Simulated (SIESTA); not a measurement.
System: AlPt, space group Pm-3m (No. 221).

Structure:
```xyz
2
Lattice="3.0915 0.0000 0.0000 0.0000 3.0915 0.0000 0.0000 0.0000 3.0915" Properties=species:S:1:pos:R:3 pbc="T T T"
Pt    1.5458    1.5458    1.5458
Al    0.0000    0.0000    0.0000
```

Computed with SIESTA 5.4.2: DFT in numerical atomic orbitals with pseudopotentials, no spin polarisation; energies at scaled volumes of the given cell, shape and fractions fixed, counted from the fit's minimum, third-order Birch-Murnaghan fit. Level: LDA.

- k mesh: 9×9×9
- occupations: Fermi–Dirac
- smearing width: 0.05 eV
- potentials: PseudoDojo 0.4 standard, converted to PSML, two zetas on semicore shells
- program settings: basis DZP, mesh cutoff 800 Ry

Predict the energy and pressure against volume. The volume takes the values 13.89, 14.18, 14.48, 14.77, 15.07, 15.36, 15.66 Å³/atom.

A third-order Birch–Murnaghan fit gives V0 = 14.04 Å³/atom, B0 = 217 GPa and B′ = 4.9. The energy rises from 1 meV/atom at volume 13.89 Å³/atom to 103 meV/atom at 15.66 Å³/atom. The pressure falls from 2.33 GPa at volume 13.89 Å³/atom to −18.19 GPa at 15.66 Å³/atom, and changes sign near 14.04 Å³/atom.

```json
{"volume (Å³/atom)": "13.89", "energy (meV/atom)": "1", "pressure (GPa)": "2.33"}
{"volume (Å³/atom)": "14.18", "energy (meV/atom)": "1", "pressure (GPa)": "-2.16"}
{"volume (Å³/atom)": "14.48", "energy (meV/atom)": "9", "pressure (GPa)": "-6.25"}
{"volume (Å³/atom)": "14.77", "energy (meV/atom)": "24", "pressure (GPa)": "-9.85"}
{"volume (Å³/atom)": "15.07", "energy (meV/atom)": "45", "pressure (GPa)": "-12.98"}
{"volume (Å³/atom)": "15.36", "energy (meV/atom)": "72", "pressure (GPa)": "-15.77"}
{"volume (Å³/atom)": "15.66", "energy (meV/atom)": "103", "pressure (GPa)": "-18.19"}
```

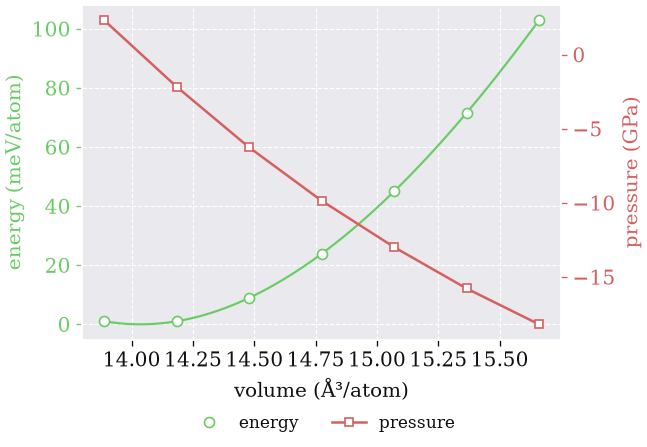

Keep in mind: mulliken charges mean little with such far-reaching orbitals; short basis over semicore shells; spin-orbit coupling left out, heavy elements.

A run of the LDA equation of state behind this (2 atoms in its input) needed 9.4 min of wall time on one thread of Intel Xeon 6975P-C (Granite Rapids). The host was shared, so the time is rough.
